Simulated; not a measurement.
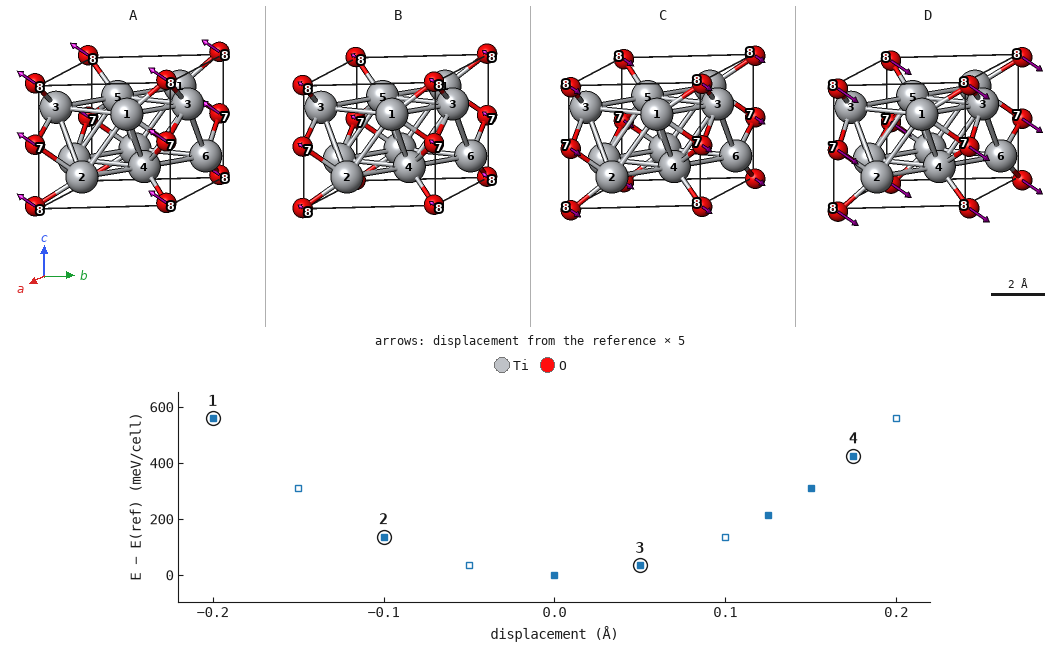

A scan of a crystal of Ti$_{3}$O (P6_3/mcm): the whole O sublattice is shifted rigidly, towards the nearest copy of atom 1 (Ti) at 2.061 Å, all else fixed. The frames are shuffled; the numbered points of the plot belong to them. Hollow markers are points alike by symmetry, not computed again. The picture is a ball-and-stick view of the cell of the calculation, seen slightly off an axis. Purple arrows: displacements from the reference.

The calculation used an electronic-structure code, DFT PBEsol, scalar-relativistic, plane waves, PAW. Set-up: plane-wave cutoff 420 eV; k-point mesh 12 × 12 × 8; occupations gaussian; smearing width 0.15 eV; no spin polarisation. Energies (free energies at the smearing named) are counted from the relaxed crystal.

Q: Match the frames to the points.

A: Point 1 is frame D (the displacement −0.20 Å, 559 meV/cell); 2 is frame C (the displacement −0.10 Å, 137 meV/cell); 3 is frame B (the displacement 0.05 Å, 34 meV/cell); 4 is frame A (the displacement 0.175 Å, 425 meV/cell). Of the computed points the lowest is at the displacement 0.00 Å, 0 meV/cell. The end points stand at 559 meV/cell (−0.20 Å) and 559 meV/cell (0.20 Å). A fit over the points gives a curvature at zero of about 27 eV/Å² per cell. The well is symmetric. At the highest point the shortest interatomic distance is 1.86 Å, against 2.06 Å in the reference. The distortion takes the space group from P6_3/mcm to Cm.

Timing: 7 of the runs behind this (PBEsol single point; inputs of 8 atoms) needed 12 to 60 s of wall time each (median 58 s), on 2 threads of AMD EPYC 7R43 (Zen 3). Launch command: `dft run input.yaml --threads 2 --pin off --max-ram 5120MiB --backend cpu --events-out ev --progress --plain --runs-dir out`. The hosts were shared with other jobs. The program was a development build.
